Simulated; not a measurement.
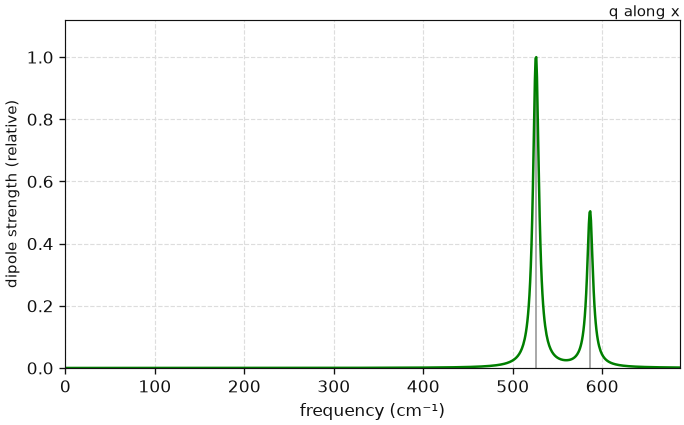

The figure shows the polar optical modes, transverse and longitudinal, approaching the zone centre along x for BeSe, space group F-43m (No. 216). Lines are broadened by Lorentzians of 8 cm⁻¹ full width; the spectrum is scaled to its strongest line.

The given structure:
```yaml
crystal:
  lattice:
    - [0.00000, 2.54388, 2.54388]
    - [2.54388, 0.00000, 2.54388]
    - [2.54388, 2.54388, 0.00000]
  atoms:
    - { symbol: Be, position: [0.00000, 0.00000, 0.00000] }
    - { symbol: Se, position: [0.75000, 0.75000, 0.75000] }
```

Computed with an electronic-structure code: optical phonons of an insulator on the approach to the zone centre along x, y and z with the field of polar modes, imaginary frequencies are negative; plane waves with PAW datasets. Level: PBEsol, no spin polarisation.

| setting | value |
| --- | --- |
| wave cutoff | 420 eV |
| k mesh | 10×10×10 |
| occupations | fixed |
| pressure | 2 GPa |

> Which of the stronger lines are transverse and which longitudinal?

The transverse (TO, twofold) lines lie at 526.0 and the longitudinal (LO) ones at 586.4 cm⁻¹, the same along x, y and z by the cubic symmetry.

Timing: the PBEsol phonon run behind this needed 1.9 min (wall time) on one thread (processor not recorded). The command was `dft run input.yaml --threads 1 --pin off --max-ram 1228MiB --backend cpu --events-out ev --progress --plain --runs-dir out`. The program was a development build.
